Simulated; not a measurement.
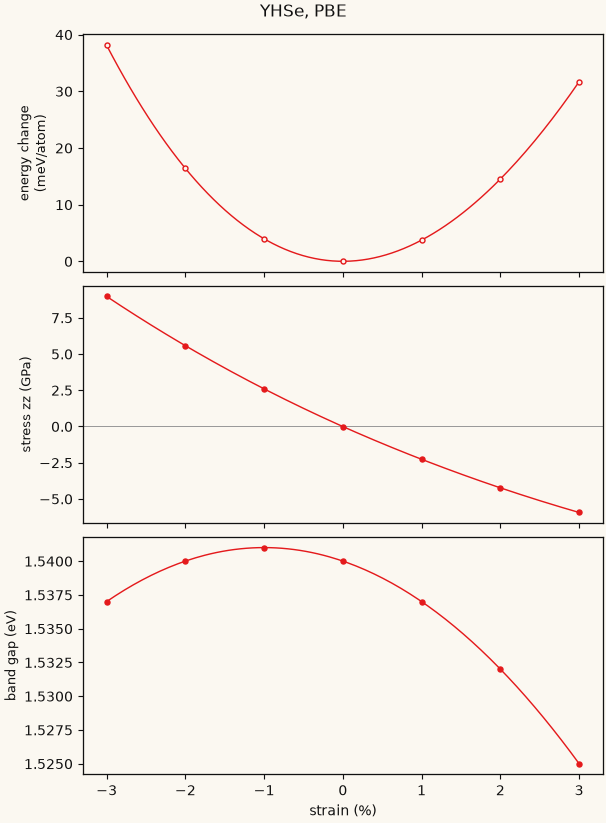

Figure. Energy change, stress zz and band gap against strain for YHSe, space group P-6m2 (No. 187).

The energy rises on both sides of the starting structure, which is therefore the lowest of these points. The energy change is 38.11 meV/atom at strain −3 % and 31.67 meV/atom at 3 %; the lowest computed point is at strain 0 % (0.00 meV/atom), and no other minimum shows. The stress zz falls from 8.97 GPa at strain −3 % to −5.94 GPa at 3 %, and changes sign near 0 %. The band gap stays open and runs from 1.537 eV at strain −3 % to 1.525 eV at 3 %, with its largest value, 1.541 eV, at −1 %.

Computed with an electronic-structure code: energy, stress and cell of a relaxed crystal along a series of strains, atoms and what the cell freedom names relaxed within the symmetry; stress is positive in compression; plane waves with PAW datasets, Γ-centred k mesh; energies extrapolated to zero smearing. Level: PBE, no spin polarisation.

wave cutoff 420 eV; k mesh 9×9×8; occupations Gaussian; smearing width 0.02 eV; strain kind isotropic; cell freedom cell held, all vectors scaled.

Cell as given: a = 3.844 Å, b = 3.844 Å, c = 3.917 Å, α = 90.00°, β = 90.00°, γ = 120.00°; 3 atoms.

Keep in mind: odd k mesh can miss points on the zone edge.

Time and hardware: 7 timed runs behind this (PBE single point; inputs of 3 atoms) needed 5.5 to 10 s of wall time each (median 7 s), on one thread (processor not recorded). The program was a development build.
